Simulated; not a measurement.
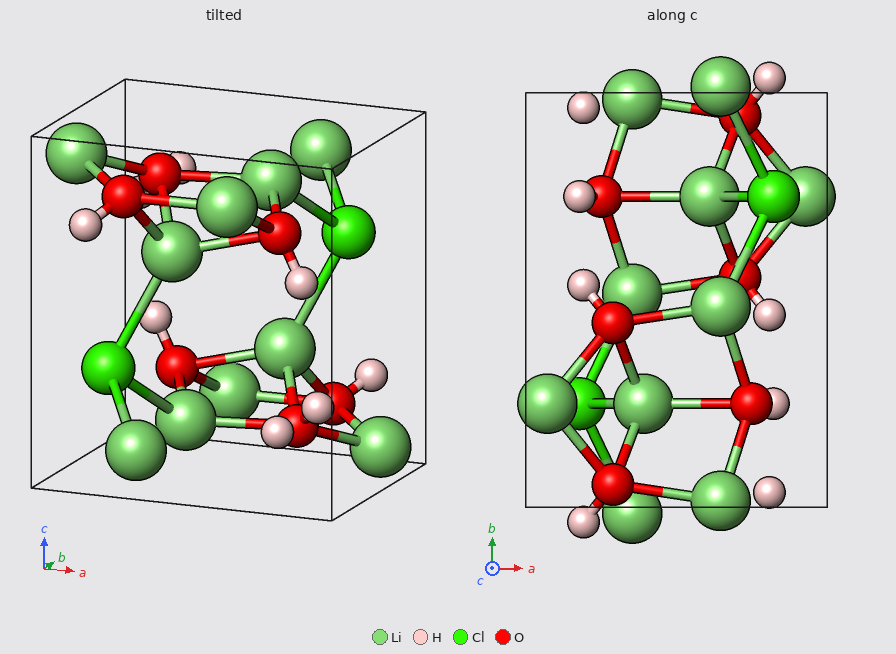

The image is a ball-and-stick drawing of a crystal, viewed slightly off an axis and along the c axis. The conventional unit cell is drawn as a box.

Edges and angles: a = 5.512 Å, b = 7.552 Å, c = 6.338 Å, α = 90.00°, β = 94.38°, γ = 90.00°.

Treated as bonds: Cl–Li up to 2.99 Å, H–O up to 1.27 Å, Li–O up to 2.47 Å (cut-off distances).

### Work out the formula from the picture.

Li$_{4}$H$_{3}$ClO$_{3}$. The cell holds 8 Li, 6 H, 2 Cl, 6 O, counting shared atoms by their share.

### How do the bonded atoms link up through the crystal?

With all bonds counted the structure is a three-dimensional framework. Leaving out the bonds to Li, what remains is separate HO groups.

It goes back to a structure listed in the Materials Project. Earlier steps of the study may have refined or changed the cell and positions. It went into a calculation with the program.

Time and hardware: the run behind this (22 atoms in its input) took 67 s (wall time) on one thread of Arm Neoverse V1. The host was shared, so the time is rough. The program was a development build.
